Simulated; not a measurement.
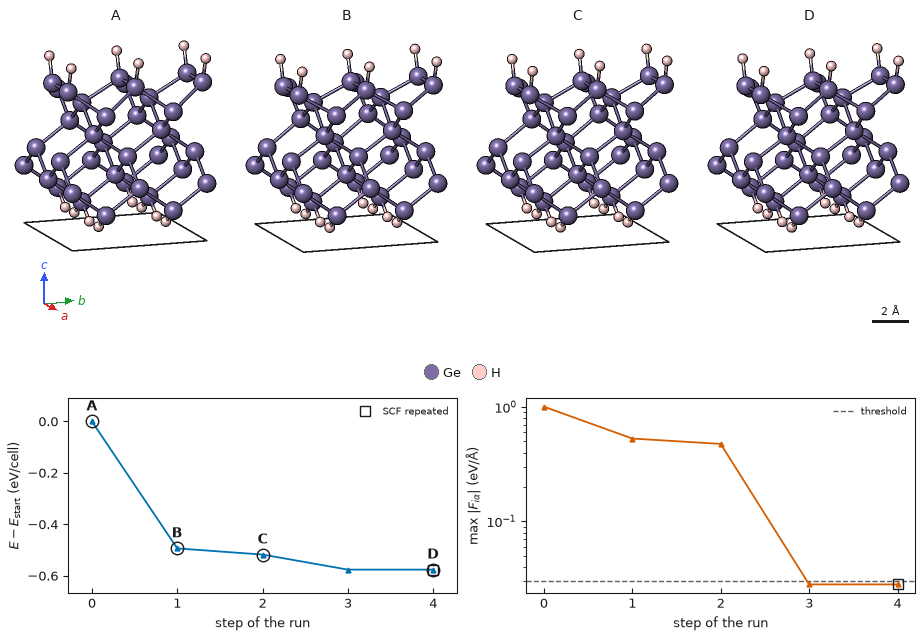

Frames of a constrained relaxation of a slab of composition Ge$_{2}$H (cut from the Fd-3m phase), marked on the history of the run. The picture is a ball-and-stick view of the cell of the calculation, outlined in the plane, without the vacuum, seen slightly off an axis.

Case: clean slab, lower planes held. The slab is the (1 0 0) face of Ge. 12 atoms are held fixed.

Computed with DFT PBE+D3(BJ), scalar-relativistic, plane waves, PAW. Settings: plane-wave cutoff 420 eV; k-point mesh 3 × 3 × 1; occupations gaussian; smearing width 0.1 eV; no spin polarisation; dipole correction; atoms relaxed in a fixed cell; force threshold 0.03 eV/Å; at most 70 steps.

Q: Describe the path.

A: The largest moves, 0.16 Å, are those of H atoms. Largest moves by element: H 0.16 Å, Ge 0.16 Å. The cell doesn't change. Among the contacts that change: Ge–Ge 2.572 → 2.466 Å, Ge–Ge 2.580 → 2.533 Å, Ge–Ge 2.468 → 2.424 Å, Ge–Ge 2.468 → 2.507 Å. Bond angles that change, for instance: Ge–Ge–Ge 103.1° → 109.6°, Ge–Ge–Ge 109.5° → 103.7°, H–Ge–H 109.5° → 104.8°. The energy falls by 0.576 eV per cell of the calculation in 3 accepted moves (4 points after the start). The largest force component left free by the constraints goes from 1 to 0.028 eV/Å. 1 step only repeated the SCF at the same geometry. Cost: 99 s on 8 threads of Intel(R) Xeon(R) Platinum 8259CL CPU @ 2.50GHz (Skylake/Cascade Lake) (shared host), peak memory 5.4 GiB. From step 0 to 1: Ge and H atoms move most (0.19 Å), energy −0.493 eV per cell of the calculation. From step 1 to 2: H atoms move most (0.11 Å), energy −24.1 meV per cell of the calculation. From step 2 to 4: H atoms move most (0.08 Å), energy −58.5 meV per cell of the calculation.

```json
{"step": "0", "E − E(0), meV/atom": "0.00", "largest force component, eV/Å": "1.0064", "note": ""}
{"step": "1", "E − E(0), meV/atom": "-13.70", "largest force component, eV/Å": "0.5298", "note": ""}
{"step": "2", "E − E(0), meV/atom": "-14.37", "largest force component, eV/Å": "0.4754", "note": ""}
{"step": "3", "E − E(0), meV/atom": "-16.00", "largest force component, eV/Å": "0.0282", "note": ""}
{"step": "4", "E − E(0), meV/atom": "-16.00", "largest force component, eV/Å": "0.0281", "note": "same geometry, SCF repeated"}
```
